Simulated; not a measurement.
**Run report: GeSe2, density-of-states calculation (part 1 of 2)**

- system: GeSe2 (6 atoms in the cell)
- method: DFT CAM-B3LYP, scalar-relativistic, plane waves, PAW, no spin polarisation

The structure derives from an entry of the Crystallography Open Database. Figures and captions count atoms from 1; the log counts them from 0 in places.

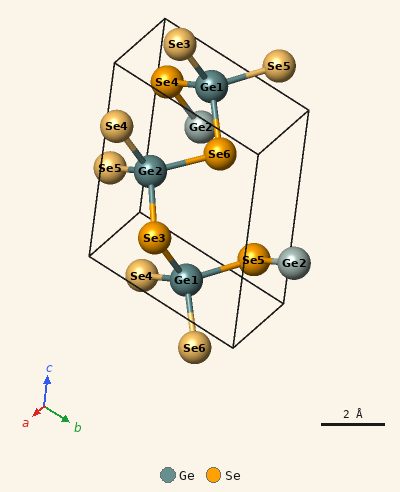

*The input geometry (ball-and-stick view of the reduced cell, seen slightly off an axis; neighbours outside the cell are drawn fainter; atoms are numbered from 1 in the order of the input). An atom can appear more than once, as a periodic image.*

Near neighbours in the periodic cell (some may lie outside the picture): Ge has 4 Se at 2.38 Å; Se has 2 Ge at 2.38 Å.

### Summary

| quantity | value |
| --- | --- |
| outcome | converged |
| space group (tolerance 0.01 Å) | I-42d (122) |
| electrons treated | 92 |
| free energy | −30541.9096 eV |
| Fermi energy | 7.702 eV |
| gap on the k-point mesh | 4.39 eV |
| pressure | 1.43 GPa |
| largest force (length of the vector) | 0.695 eV/Å |
| hardware | 4 threads of Arm Neoverse V1, 24 GiB of memory available, shared host |
| wall time | 1.7 min (CPU time 6.4 min) |
| peak memory | 3 GiB |

### Notes

Warnings of the run: the exchange loop's threshold is looser than advised for the stress; the SCF threshold is looser than advised for the printed stress.

### Input
```yaml
crystal:
  lattice:
    - [-2.7479641805, 2.7479641805, 4.9892818975]
    - [2.7479641805, -2.7479641805, 4.9892818975]
    - [2.7479641805, 2.7479641805, -4.9892818975]
  atoms:
    - { symbol: Ge, position: [0.5, 0.5, 0.0] }
    - { symbol: Ge, position: [0.25, 0.75, 0.5] }
    - { symbol: Se, position: [0.3751885908, 0.896481717, 0.0215041914] }
    - { symbol: Se, position: [0.103518283, 0.1250224744, 0.4787068738] }
    - { symbol: Se, position: [0.8749775256, 0.3536843994, 0.9784958086] }
    - { symbol: Se, position: [0.6463156005, 0.6248114092, 0.5212931262] }
basis:
  ecutwfc: 420
  ecutrho_ratio: 4
kpoints:
  mp_grid: { grid: [4, 4, 4] }
hamiltonian:
  xc: cam_b3lyp
scf:
  occupations: { method: gaussian, width: 0.05 }
  n_extra_bands: 19
output:
  forces: true
  stress: true
  eigenvalues: true
  populations: true
  dos: { projected: true, de: 0.02 }
  write_density: true
  write_potential: true
  elf: true
  volumetric_format: npy
```

Run as:
```bash
dft run input.yaml --threads 4 --pin off --max-ram 8192MiB --backend cpu --events-out ev --progress --plain --runs-dir out
```

### Output
```
Warning: output.stress: scf.convergence.dr2_threshold = 1e-7 eV (the SCF's general default) is looser than the 6e-10 eV advised for a printed stress (1e-10 eV for each atom of the cell: 6). What an SCF threshold leaves in a stress goes as its square root, and in the free energy as the threshold itself, and one threshold admits the most on a small cell: of the crystals measured, under no hybrid functional and no lock of the moments, on runs that ended without the residual-converged pass, on stresses that held no estimate of that error, the worst erred by over 100 MPa in a component at 1e-7 eV an atom and by under 5 at 1e-10. Set scf.convergence.dr2_threshold to 6e-10 eV or tighter. The threshold is an SCF's pass mark: one that does not reach it within its budget of iterations ends unconverged, or closes short of it on a stop that the run arms, and scf.convergence.dr2_threshold's page says what that costs each kind of run
Warning: output.stress: scf.exx.energy_threshold = 1e-6 eV is looser than the 6e-8 eV advised for a stress under a hybrid functional (1e-8 eV for each atom of the cell: 6). Every SCF of the exchange loop can meet its threshold on dr2 while the loop round them stops early: no threshold on dr2 bounds what that leaves in the stress. Set scf.exx.energy_threshold to 6e-8 eV or tighter. The threshold is the loop's pass mark: a loop that does not reach it within its budget of cycles ends unconverged, and scf.exx.energy_threshold's page has the law
scf.n_extra_bands = 19 over 46 filled bands (N_el = 92.0): the run solves 65 bands
Engine: dft, aarch64-unknown-linux-gnu
Pseudopotentials: kind: paw
Pseudopotential: Ge, paw, valence charge 14, recommended cutoff 420 eV (normal), Ge.paw
Pseudopotential: Se, paw, valence charge 16, recommended cutoff 420 eV (normal), Se.paw
Functional definition: CAM-B3LYP
  parameter alpha = 0.19
  parameter beta = 0.46
  parameter omega = 0.33/bohr
  parameter ac = 0.81
  exchange = (1 - alpha - beta)*b88_x + beta*b88_x_sr(omega) + alpha*exact_x + beta*exact_x_lr(omega)
  correlation = (1 - ac)*vwn5_c + ac*lyp_c
Crystal: 6 atoms, lattice volume = 150.702 Å³
Basis set: ecut = 420 eV, 2929 PW (Γ), exchange–correlation on 90×90×90 points (8 copies of the dense FFT grid, shifted against one another)
Bands: 65, of which v1, the nominal top of the filled ones, is band 46 counted from 1 (45 counted from 0)
Symmetry: 4 space group operations
Space group: I-4 (ITA 82), of the structure as read, at distance tolerance 5.3e-5 Å
k-points: 14 of 64 (time reversal used)
Non-local potential: Ge, projectors of the file, l = 0: 2, l = 1: 2, l = 2: 3, l = 3: 1
Non-local potential: Se, projectors of the file, l = 0: 2, l = 1: 2, l = 2: 3, l = 3: 1
PAW form: soft (Blöchl's): semilocal exchange-correlation on the pseudo side does not see the compensation charge
PAW frozen core: Ge, regenerated for the run's functional, and the local potential with it (the file was generated under x = pbe(κ = 0.804, μ = 0.2195149727645171), c = pbe(β = 0.06672455060314922))
PAW frozen core: Se, regenerated for the run's functional, and the local potential with it (the file was generated under x = pbe(κ = 0.804, μ = 0.2195149727645171), c = pbe(β = 0.06672455060314922))
PAW one-centre angular grid: Ge, 590 points (default); XC on 64 Gauss nodes
PAW one-centre angular grid: Se, 590 points (default); XC on 64 Gauss nodes
Initial density: superposition of atomic densities (neutral atoms: chi_scale 0, normalization atom), corrected by the library's trained network
Initial wavefunctions: pseudopotential atomic-orbital guess
Functional: x = b88, c = 0.19 vwn5 + 0.81 lyp, warm-up for x = b88 + 0.19 (exact − b88) at short range (ω = 0.6236096211265042 Å⁻¹) + 0.65 (exact − b88) at long range (ω = 0.6236096211265042 Å⁻¹), c = 0.19 vwn5 + 0.81 lyp
SCF iter   1: F=—  HF=-30575.261802 eV  |F-HF|=—  |Δ(HF+E_count)|=         —  Δρ=6.73e-3  dr2=7.42e-2  ethr=1.77e-3  ⟨swp⟩=10.7  Hψ=4012  notcnv=0  reapply=2
preconditioner: auto → none  [insulator: Δε(μ)=1.034 eV  Ē_g=13.010 eV  σ=0.050 eV  W_gap=1.00  n_scr=34 (ndim 8)  ℏωp=17.1 eV  f_vac=0.050  D(μ)=0.00/eV (n_scr^D=0)]
iter 2 solved again at ethr=7.75e-6 eV; its pass at ethr=8.07e-5 eV (dr2=7.13e-3 eV) is discarded
SCF iter   2: F=—  HF=-30575.237243 eV  |F-HF|=—  |Δ(HF+E_count)|=   2.46e-2  Δρ=2.13e-3  dr2=7.16e-3  ethr=7.75e-6  ⟨swp⟩=2.2  Hψ=3814  notcnv=0  defer=4
SCF iter   3: F=—  HF=-30575.235478 eV  |F-HF|=—  |Δ(HF+E_count)|=   1.76e-3  Δρ=1.01e-3  dr2=2.35e-3  ethr=7.75e-6  ⟨swp⟩=3.1  Hψ=1893  notcnv=0  defer=2
SCF iter   4: F=-30575.234884 eV  HF=-30575.234890 eV  |F-HF|=5.39e-6  |Δ(HF+E_count)|=   5.89e-4  Δρ=2.82e-4  dr2=7.22e-5  ethr=2.55e-6  ⟨swp⟩=3.1  Hψ=1801  notcnv=0  defer=1
SCF 1 stopped early in 4 iterations: F = -30575.234884 eV  dr2 = 7.22e-5
  greatest PAW one-centre occupation: 1.000 electrons in one spin orbital (limit 2), on the Se atom at site 3 (counted from 0), in its partial waves of l = 2
Initial density: handed on by an earlier stage of this run
Initial wavefunctions: those handed on with the density
Functional: x = b88 + 0.19 (exact − b88) at short range (ω = 0.6236096211265042 Å⁻¹) + 0.65 (exact − b88) at long range (ω = 0.6236096211265042 Å⁻¹), c = 0.19 vwn5 + 0.81 lyp
Exchange kernel: α = 0.1900 at short range, 0.6500 at long range (ω = 0.6236 Å⁻¹), several ranges, Wigner–Seitz truncation, v(0) = 10141.3713 eV·Å³, q-mesh 4×4×4, nearest image of the exchange supercell L = 21.98 Å, pair-density grid 36×36×32, without the augmentation charges, whose exchange is taken in its separable form by FFT convolution over the k-point mesh (the finest that the files' search goes to), smooth part of the exact exchange by density-matrix convolution
Frozen-core exchange: fock
SCF iter   1: F=—  HF=-30541.804771 eV  |F-HF|=—  |Δ(HF+E_count)|=         —  Δρ=6.98e-3  dr2=5.48e-2  ethr=7.85e-7  ⟨swp⟩=9.6  Hψ=4340  notcnv=0
preconditioner: auto → none  [insulator: Δε(μ)=4.169 eV  Ē_g=17.691 eV  σ=0.050 eV  W_gap=1.00  n_scr=34 (ndim 8)  ℏωp=17.1 eV  f_vac=0.063  D(μ)=0.00/eV (n_scr^D=0)]
SCF iter   2: F=—  HF=-30541.780798 eV  |F-HF|=—  |Δ(HF+E_count)|=   2.40e-2  Δρ=2.65e-3  dr2=3.40e-2  ethr=7.85e-7  ⟨swp⟩=4.0  Hψ=2892  notcnv=0
SCF iter   3: F=—  HF=-30541.897959 eV  |F-HF|=—  |Δ(HF+E_count)|=   1.17e-1  Δρ=2.41e-3  dr2=8.34e-3  ethr=7.85e-7  ⟨swp⟩=4.0  Hψ=3026  notcnv=0
SCF iter   4: F=—  HF=-30541.896405 eV  |F-HF|=—  |Δ(HF+E_count)|=   1.55e-3  Δρ=7.14e-4  dr2=3.04e-3  ethr=7.85e-7  ⟨swp⟩=3.0  Hψ=1781  notcnv=0
SCF iter   5: F=—  HF=-30541.905129 eV  |F-HF|=—  |Δ(HF+E_count)|=   8.72e-3  Δρ=5.01e-4  dr2=8.04e-4  ethr=3.58e-7  ⟨swp⟩=4.0  Hψ=2033  notcnv=0
SCF iter   6: F=—  HF=-30541.905638 eV  |F-HF|=—  |Δ(HF+E_count)|=   5.09e-4  Δρ=1.02e-4  dr2=7.88e-5  ethr=3.58e-7  ⟨swp⟩=3.6  Hψ=1744  notcnv=0
SCF iter   7: F=-30541.905753 eV  HF=-30541.905758 eV  |F-HF|=5.68e-6  |Δ(HF+E_count)|=   1.20e-4  Δρ=4.79e-5  dr2=7.83e-6  ethr=1.69e-8  ⟨swp⟩=4.1  Hψ=2517  notcnv=0
SCF 2 stopped early in 7 iterations: F = -30541.905753 eV  dr2 = 7.83e-6
  Residual-converged pass: ⟨swp⟩=4.0  Hψ=2223  notcnv=0  max |occ|·‖R‖ = 6.2e-6 eV (tolerance 6.7e-6 eV)  dr2=7.82e-6  dr2_onsite=5.61e-6  max |Δocc| = 0.0e0
  greatest PAW one-centre occupation: 1.000 electrons in one spin orbital (limit 2), on the Se atom at site 2 (counted from 0), in its partial waves of l = 2
hybrid outer 1: dexx = +1.648e-1 eV, tail = 1.79e-3 eV
Exchange kernel: α = 0.1900 at short range, 0.6500 at long range (ω = 0.6236 Å⁻¹), several ranges, Wigner–Seitz truncation, v(0) = 10141.3713 eV·Å³, q-mesh 4×4×4, nearest image of the exchange supercell L = 21.98 Å, pair-density grid 36×36×32, without the augmentation charges, whose exchange is taken in its separable form by FFT convolution over the k-point mesh (the finest that the files' search goes to), smooth part of the exact exchange by density-matrix convolution
Frozen-core exchange: fock
SCF iter   1: F=—  HF=-30541.909521 eV  |F-HF|=—  |Δ(HF+E_count)|=         —  Δρ=1.00e-4  dr2=1.35e-5  ethr=9.73e-6  ⟨swp⟩=5.1  Hψ=1919  notcnv=0
preconditioner: auto → none  [insulator: Δε(μ)=4.383 eV  Ē_g=17.736 eV  σ=0.050 eV  W_gap=1.00  n_scr=34 (ndim 8)  ℏωp=17.1 eV  f_vac=0.062  D(μ)=0.00/eV (n_scr^D=0)]
SCF iter   2: F=—  HF=-30541.909559 eV  |F-HF|=—  |Δ(HF+E_count)|=   3.72e-5  Δρ=6.82e-5  dr2=3.89e-6  ethr=1.06e-8  ⟨swp⟩=4.1  Hψ=3065  notcnv=0
SCF iter   3: F=—  HF=-30541.909561 eV  |F-HF|=—  |Δ(HF+E_count)|=   2.10e-6  Δρ=3.23e-5  dr2=9.50e-7  ethr=3.57e-9  ⟨swp⟩=4.1  Hψ=1743  notcnv=0  defer=6
SCF iter   4: F=—  HF=-30541.909561 eV  |F-HF|=—  |Δ(HF+E_count)|=   1.12e-7  Δρ=8.18e-6  dr2=2.34e-7  ethr=9.25e-10  ⟨swp⟩=4.1  Hψ=1886  notcnv=0  defer=6
SCF iter   5: F=—  HF=-30541.909561 eV  |F-HF|=—  |Δ(HF+E_count)|=   7.63e-8  Δρ=1.78e-6  dr2=1.30e-8  ethr=2.15e-10  ⟨swp⟩=4.3  Hψ=1740  notcnv=0  defer=7
SCF iter   6: F=-30541.909561 eV  HF=-30541.909561 eV  |F-HF|=1.11e-9  |Δ(HF+E_count)|=   2.57e-9  Δρ=7.19e-7  dr2=1.39e-9  ethr=1.23e-11  ⟨swp⟩=4.7  Hψ=2533  notcnv=0  defer=2
SCF 3 converged in 6 iterations: F = -30541.909561 eV  dr2 = 1.39e-9
  Residual-converged pass: ⟨swp⟩=3.9  Hψ=1901  notcnv=0  max |occ|·‖R‖ = 5.5e-7 eV (tolerance 5.8e-7 eV)  dr2=1.41e-9  dr2_onsite=2.00e-10  max |Δocc| = 0.0e0
hybrid outer 2: dexx = +3.314e-5 eV, tail = 1.65e-6 eV, Δε = 4.42e-3 eV (about 3.39e-4 eV left of the loop's levels), ΔF = 2.23e-2 eV/Å (tail 7.12e-3)
Exchange kernel: α = 0.1900 at short range, 0.6500 at long range (ω = 0.6236 Å⁻¹), several ranges, Wigner–Seitz truncation, v(0) = 10141.3713 eV·Å³, q-mesh 4×4×4, nearest image of the exchange supercell L = 21.98 Å, pair-density grid 36×36×32, without the augmentation charges, whose exchange is taken in its separable form by FFT convolution over the k-point mesh (the finest that the files' search goes to), smooth part of the exact exchange by density-matrix convolution
Frozen-core exchange: fock
SCF iter   1: F=—  HF=-30541.909566 eV  |F-HF|=—  |Δ(HF+E_count)|=         —  Δρ=3.22e-6  dr2=9.38e-9  ethr=8.96e-9  ⟨swp⟩=7.6  Hψ=2098  notcnv=0
preconditioner: auto → none  [insulator: Δε(μ)=4.386 eV  Ē_g=17.737 eV  σ=0.050 eV  W_gap=1.00  n_scr=34 (ndim 8)  ℏωp=17.1 eV  f_vac=0.062  D(μ)=0.00/eV (n_scr^D=0)]
SCF iter   2: F=—  HF=-30541.909566 eV  |F-HF|=—  |Δ(HF+E_count)|=   3.82e-8  Δρ=1.97e-6  dr2=3.11e-9  ethr=7.63e-12  ⟨swp⟩=5.2  Hψ=2912  notcnv=0  defer=8
SCF iter   3: F=-30541.909566 eV  HF=-30541.909566 eV  |F-HF|=1.60e-10  |Δ(HF+E_count)|=   1.12e-9  Δρ=8.30e-7  dr2=4.70e-10  ethr=3.12e-12  ⟨swp⟩=4.9  Hψ=1824  notcnv=0  defer=10
SCF 4 converged in 3 iterations: F = -30541.909566 eV  dr2 = 4.70e-10
  Residual-converged pass: ⟨swp⟩=3.0  Hψ=1944  notcnv=0  max |occ|·‖R‖ = 4.7e-7 eV (tolerance 5.8e-7 eV)  dr2=4.67e-10  dr2_onsite=1.45e-10  max |Δocc| = 0.0e0
```

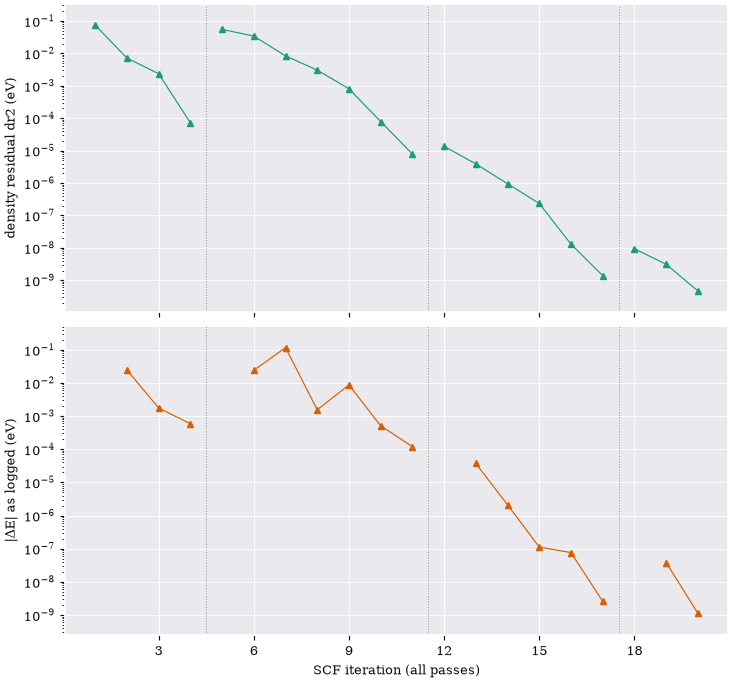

*Convergence of the self-consistent field: density residual dr2 and size of the energy change against the SCF iteration. The run starts with a semilocal functional; after that each stretch between dotted lines is one SCF of the hybrid functional between two exact rebuilds of the exchange operator by the outer loop. Early passes are stopped at a loose threshold.*

The passes take 4, 7, 6 and 3 iterations.

```
hybrid outer 3: dexx = +3.054e-8 eV, tail = 3.70e-9 eV, Δε = 1.26e-4 eV (about 1.36e-5 eV left of the loop's levels), ΔF = 4.45e-4 eV/Å (tail 2.79e-4)
hybrid SCF converged: 3 outer / 16 inner (+4 warm-up), last move |dexx| = 3.05e-8 eV, tail = 3.70e-9 eV
Stability not checked: this state was not tested for a lower state beside it, because the functional holds exact exchange (a hybrid, or Hartree-Fock), whose exchange loop this test does not read (fock_operator; see scf.lower_state_search)
Free energy (F): -30541.909566 eV
Frozen-core exchange: fock
Harris-Foulkes:  -30541.909566 eV  (|F-HF|=1.60e-10)
Internal energy: -30541.909566 eV  (E = F + TS)
E sigma→0 (E₀):  -30541.909566 eV
Fermi energy:    7.702233 eV
```
